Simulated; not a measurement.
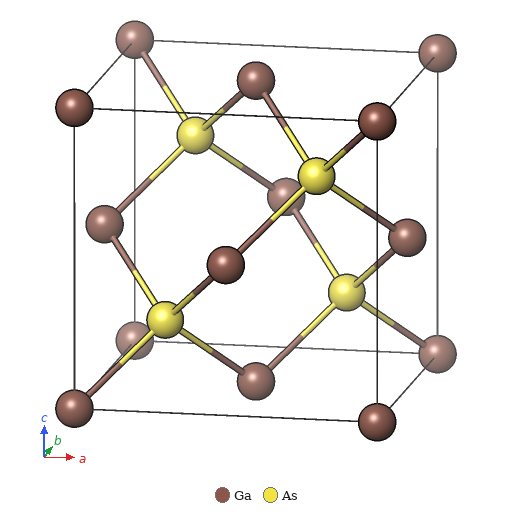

System: GaAs, space group F-43m (No. 216). The picture shows the conventional cell.

Input of the run:
```
crystal:
  lattice:
    - [0.0, 2.8434520953, 2.8434520953]
    - [2.8434520953, 0.0, 2.8434520953]
    - [2.8434520953, 2.8434520953, 0.0]
  atoms:
    - { symbol: Ga, position: [0.0, 0.0, 0.0] }
    - { symbol: As, position: [0.75, 0.75, 0.75] }
basis:
  ecutwfc: 420
kpoints:
  mp_grid: { grid: [12, 12, 12] }
hamiltonian:
  xc: pbe
scf:
  occupations: { method: fixed }
output:
  eigenvalues: true
phonons:
  method: dfpt
  dielectric: true
  rigid_motions: translations
  eigenvectors: true
```

Launched with:
```bash
dft run input.yaml --threads 1 --pin off --max-ram 3072MiB --backend cpu --events-out ev --progress --plain --runs-dir out
```

Computed with an electronic-structure code: optical phonons of an insulator on the approach to the zone centre along x, y and z with the field of polar modes, imaginary frequencies are negative; plane waves with PAW datasets. Level: PBE, no spin polarisation.

wave cutoff 420 eV; k mesh 12×12×12; occupations fixed; pressure 2 GPa.

Predict the polar optical modes, transverse and longitudinal, approaching the zone centre along x.

The transverse (TO, twofold) lines lie at 261.5 and the longitudinal (LO) ones at 279.3 cm⁻¹, the same along x, y and z by the cubic symmetry.

```csv
at,frequency (cm⁻¹),degeneracy,dipole strength ((D/Å)²/amu)
x,261.5,2,5.92
x,279.3,1,2.96
```

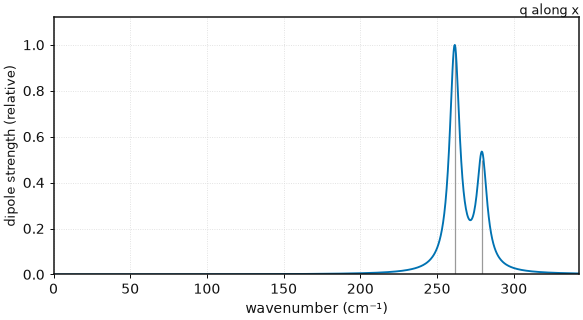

Lines are broadened by Lorentzians of 8 cm⁻¹ full width; the spectrum is scaled to its strongest line.

Caveats: a crossing between the sampled k points may be missed; response not fully shown to be converged on the k mesh.

Timing: the PBE phonon run behind this took 3.6 min of wall time on one thread of Arm Neoverse V2, with a peak memory of 1.4 GiB. The host was shared, so the time is rough. The program was a development build.
